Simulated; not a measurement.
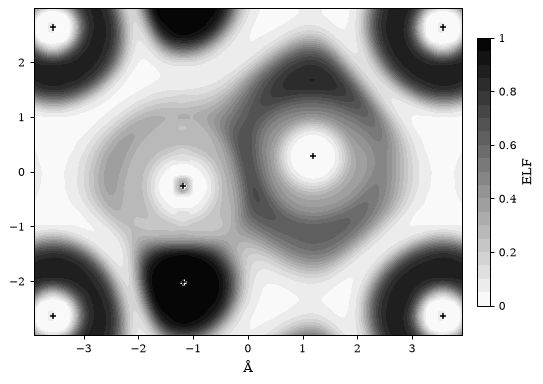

The ELF on a plane through atoms (crosses mark nuclei in the plane).

Level of theory: DFT r2SCAN, scalar-relativistic, plane waves, PAW.

Candidates:
A. Pb, a = 3.48 Å, b = 3.48 Å, c = 5.59 Å, α = 90.00°, β = 90.00°, γ = 120.00°. Space group P6₃/mmc; computed pressure about 3 GPa in this cell.
B. BaGaGeH, a = 7.12 Å, b = 4.38 Å, c = 5.27 Å, α = 90.00°, β = 90.00°, γ = 90.00°. Space group Cm; changed on purpose from its base cell (strain -0.0600 x Voigt [0, 1, 0, 0, 0, 0], atoms carried along); computed pressure about 2 GPa in this cell.

Q: Which system is this?

A: Candidate B: BaGaGeH on the (010) plane of the conventional cell, which holds Ba, Ga, Ge and H. Ga–H (1.75 Å): the ELF climbs to about 1 towards the hydrogen. Ga–Ge (2.44 Å): the ELF peaks at about 0.70 between the atoms.

Of two timed runs behind this (r2SCAN single point; inputs of 2 to 4 atoms), the shorter needed 34 s of wall time and the longer 2.5 min, on one thread of Arm Neoverse V1 or Intel Xeon Platinum 8259CL (Skylake/Cascade Lake). The hosts were shared, and the program was a development build.
